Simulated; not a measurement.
System: BaO₂, space group I4/mmm (No. 139).

The given structure:
```yaml
crystal:
  lattice:
    - [-1.90521, 1.90521, 3.42808]
    - [1.90521, -1.90521, 3.42808]
    - [1.90521, 1.90521, -3.42808]
  atoms:
    - { symbol: Ba, position: [0.00000, 0.00000, 0.00000] }
    - { symbol: O, position: [0.39205, 0.39205, 0.00000] }
    - { symbol: O, position: [0.60795, 0.60795, 0.00000] }
```

Method: Born effective charges by linear response at the zone centre, in units of the proton charge, Cartesian axes of the given cell; DFT, r2SCAN, plane waves, PAW. Level: r2SCAN, no spin polarisation.

periodic directions 3; potentials PAW; wave cutoff 500 eV; k mesh 8×8×8.

What does the calculation give for the mean Born effective charge of each atom? The cases: Ba; O 1; O 2.

The largest in size is that of Ba, 2.85 e, and the charges add up to 0.00 e. The diagonal components of each atom differ by at most 0.13 e. The Born charge xx, in e, is 2.895 for Ba, −1.447 for O 1 and −1.447 for O 2. The Born charge zz, in e, is 2.769 for Ba, −1.384 for O 1 and −1.384 for O 2.

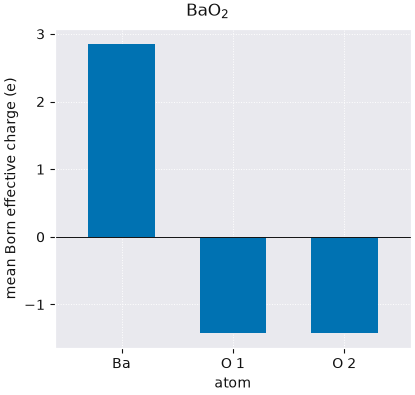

Run time: the run behind this (3 atoms in its input) needed 2.3 min on 2 threads of Arm Neoverse N1, with a peak memory of 1.1 GiB. Command: `dft run input.yaml --threads 2 --pin off --max-ram 2211MiB --backend cpu --events-out ev --progress --plain --runs-dir out`. The host was shared with other jobs. The program was a development build.
